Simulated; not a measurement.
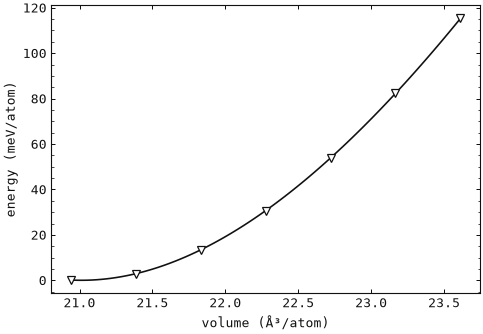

Plotted: energy against volume for TePt, space group P6_3/mmc (No. 194).

Structure:
```yaml
crystal:
  lattice:
    - [4.26288, 0.00000, 0.00000]
    - [-2.13144, 3.69176, 0.00000]
    - [0.00000, 0.00000, 5.66177]
  atoms:
    - { symbol: Pt, position: [0.00000, 0.00000, 0.00000] }
    - { symbol: Pt, position: [0.00000, 0.00000, 0.50000] }
    - { symbol: Te, position: [0.33333, 0.66667, 0.25000] }
    - { symbol: Te, position: [0.66667, 0.33333, 0.75000] }
```

Calculation: plane-wave DFT, no spin polarisation; energies at scaled volumes of the given cell, shape and fractions fixed, counted from the fit's minimum, third-order Birch-Murnaghan fit. Level: LDA.

```
       setting        value
        k mesh        7×7×5
   occupations  Fermi–Dirac
smearing width      0.05 eV
    potentials   built-in PAW
   wave cutoff       420 eV
density cutoff      1680 eV
```

From this curve and the settings, what does the calculation give for the pressure at the same points?

The pressure falls from 0.51 GPa at volume 20.94 Å³/atom to −12.62 GPa at 23.61 Å³/atom, and changes sign near 21.02 Å³/atom.

```
volume (Å³/atom)  pressure (GPa)
           20.94            0.51
           21.38           -2.44
           21.83           -5.04
           22.28           -7.33
           22.72           -9.33
           23.17          -11.09
           23.61          -12.62
```

Limits of the calculation: the fit and the printed pressures may not fully agree, or the minimum may lie near the end of the range; spin-orbit coupling left out, heavy elements; the atomic fractions, and in a volume scan the shape, are frozen while scaling, which makes layered, chain and framework solids too stiff.

Time and hardware: the LDA equation of state behind this (4 atoms in its input) took 21 s of wall time on 2 threads of Arm Neoverse V1. The host was shared, so the time is rough. The program was a development build.
